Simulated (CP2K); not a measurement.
**Energy of WSi2 along an even scaling of the cell**

System: WSi2 (I4/mmm, 3 atoms in the cell).
Method: Kohn-Sham DFT of a periodic cell, PBEsol, GTH-PBE with UZH-TZVP basis, no spin polarisation (CP2K 2026.2).

The 6 runs differ only in the geometry, by an even scaling of the cell at fixed fractional positions. The structure derives from an entry of the Crystallography Open Database.

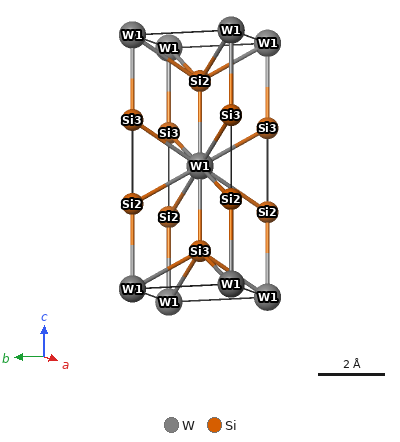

Figure 1. The structure of run 4 (ball-and-stick view of the cell 2 times as large as that of the calculation, set on its symmetry axes, seen at an oblique angle; atoms are numbered from 1 in the order of the input). An atom can appear more than once, as a periodic image.

## Input of run 4
```
&GLOBAL
  PROJECT si2w_eos
  RUN_TYPE ENERGY_FORCE
  PRINT_LEVEL LOW
&END GLOBAL
&FORCE_EVAL
  METHOD QS
  STRESS_TENSOR ANALYTICAL
  &DFT
    BASIS_SET_FILE_NAME BASIS_MOLOPT_UZH
    POTENTIAL_FILE_NAME POTENTIAL_UZH
    WFN_RESTART_FILE_NAME previous-RESTART.kp
    &MGRID
      CUTOFF 450
      REL_CUTOFF 60
      NGRIDS 4
    &END MGRID
    &QS
      METHOD GPW
      EPS_DEFAULT 1.0E-10
    &END QS
    &KPOINTS
      SCHEME MONKHORST-PACK 12 12 12
      GAMMA_CENTERED T
      SYMMETRY T
      SYMMETRY_BACKEND SPGLIB
    &END KPOINTS
    &SCF
      SCF_GUESS RESTART
      EPS_SCF 1.0E-6
      MAX_SCF 100
      ADDED_MOS 15
      CHOLESKY OFF
      EPS_EIGVAL 1.0E-7
      &DIAGONALIZATION ON
        ALGORITHM STANDARD
      &END DIAGONALIZATION
      &MIXING ON
        METHOD BROYDEN_MIXING
        ALPHA 0.4
        BETA 1.5
        NBUFFER 8
      &END MIXING
      &SMEAR ON
        METHOD FERMI_DIRAC
        ELECTRONIC_TEMPERATURE [K] 580.226
      &END SMEAR
    &END SCF
    &XC
      &XC_FUNCTIONAL
        &GGA_X_PBE_SOL
        &END GGA_X_PBE_SOL
        &GGA_C_PBE_SOL
        &END GGA_C_PBE_SOL
      &END XC_FUNCTIONAL
    &END XC
    &PRINT
      &KPOINTS ON
      &END KPOINTS
      &MULLIKEN ON
      &END MULLIKEN
      &MO ON
        ENERGIES T
        OCCUPATION_NUMBERS T
        &EACH
          QS_SCF 0
        &END EACH
        ADD_LAST NUMERIC
      &END MO
    &END PRINT
  &END DFT
  &SUBSYS
    &CELL
      ABC 4.5566874509 4.5566874509 4.5566874510
      ALPHA_BETA_GAMMA 138.4153173920 138.4153173909 60.2675125438
      PERIODIC XYZ
    &END CELL
    &COORD
      SCALED
      W   0.0000000000 0.0000000000 0.0000000000
      Si  0.6653000000 0.6653000000 0.0000000000
      Si  0.3347000000 0.3347000000 0.0000000000
    &END COORD
    &KIND W
      BASIS_SET TZVP-MOLOPT-PBE-GTH-q14
      POTENTIAL GTH-PBE-q14
    &END KIND
    &KIND Si
      BASIS_SET TZVP-MOLOPT-PBE-GTH-q4
      POTENTIAL GTH-PBE-q4
    &END KIND
    &PRINT
      &ATOMIC_COORDINATES ON
      &END ATOMIC_COORDINATES
      &CELL ON
      &END CELL
    &END PRINT
  &END SUBSYS
  &PRINT
    &FORCES ON
    &END FORCES
    &STRESS_TENSOR ON
    &END STRESS_TENSOR
  &END PRINT
&END FORCE_EVAL
```

Command:
```bash
OMP_NUM_THREADS=1 cp2k.psmp -i si2w_eos.inp -o si2w_eos.out
```

Lattice vectors (Å) and fractional positions of run 4:
```
   4.556687    0.000000    0.000000
   2.259894    3.956802    0.000000
  -3.408291   -1.978401    2.287550
W   0.000000  0.000000  0.000000
Si  0.665300  0.665300  0.000000
Si  0.334700  0.334700  0.000000
```

Run 3 has the same physical settings and fractional positions; its lattice vectors (Å) are:
```
   4.496327    0.000000    0.000000
   2.229958    3.904387    0.000000
  -3.363143   -1.952194    2.257248
```

## Results, with one run withheld

| run | volume per atom (Å³) | free energy per atom, from the lowest run given (meV) | pressure (GPa) |
| --- | --- | --- | --- |
| 1 | 12.670 | 32.59 | 15.90 |
| 2 | 12.939 | 10.99 | 9.88 |
| 3 | 13.209 | ? | ? |
| 4 | 13.748 | 0.00 | −4.74 |
| 5 | 14.018 | 11.32 | −8.65 |
| 6 | 14.287 | 28.89 | −12.17 |

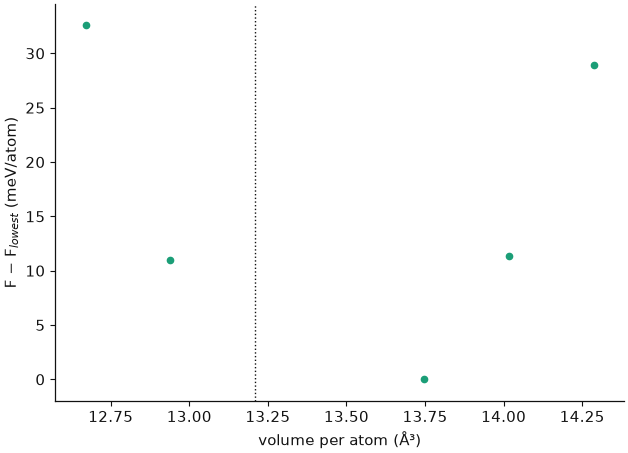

Figure 2. Free energy per atom of the runs given; the dotted line marks run 3.

Estimate the energy of run 3 from the others.

A cubic polynomial in V^(−2/3) (the Birch–Murnaghan form), fitted to the 5 runs given, misses them by at most 0.02 meV per atom. With x = V^(−2/3) − 0.17631 Å⁻², it reads F = −4.2801 − 632.59 x + 6.9963e+05 x² + 8.1044e+05 x³ (meV per atom). At run 3 it gives −1.03 meV per atom, and the run itself gives −1.01. The slope of the fit gives a pressure −dF/dV of 4.47 GPa there, and the run prints 4.47 GPa. The fit has its minimum at 13.456 Å³ per atom, where V d²F/dV² gives 232 GPa. Cell shape and fractional positions are held, so this is the stiffness under even scaling; the relaxed bulk modulus wasn't computed.

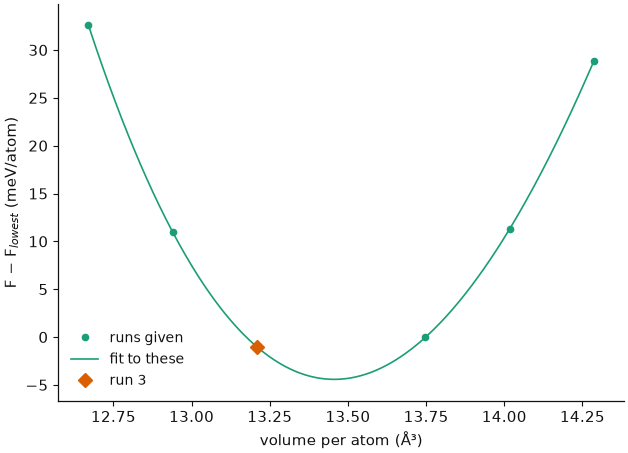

Figure 3. The fit and the withheld run.

## Some lines of the output (run 3)
```
[...]
 CELL| Volume [angstrom^3]:                                            39.626890
 CELL_REF| Volume [angstrom^3]:                                        39.626890
                        Smear method:                                FERMI_DIRAC
  Step     Update method      Time    Convergence         Total energy    Change
  Fermi energy:                                                 0.49934291723684
  Total energy:                                               -75.98046922989968
  Total energy (extrapolated to T->0):                        -75.98043451602430
 MO| E(Fermi):            0.499343 a.u.         13.587812 eV
 MO| Band gap:            0.108103 a.u.          2.941642 eV
 MO| Band gap:            0.139806 a.u.          3.804319 eV
 MO| Band gap:            0.136722 a.u.          3.720405 eV
 MO| Band gap:            0.118730 a.u.          3.230806 eV
 MO| Band gap:            0.125386 a.u.          3.411933 eV
```

Notes: Spin–orbit coupling is left out, which matters for W.

Cost: 6 timed runs behind this (PBEsol single point; inputs of 3 atoms) took 2.6 to 3.1 min of wall time each (median 2.8 min), on one thread of Arm Neoverse V2. The hosts were shared with other jobs.
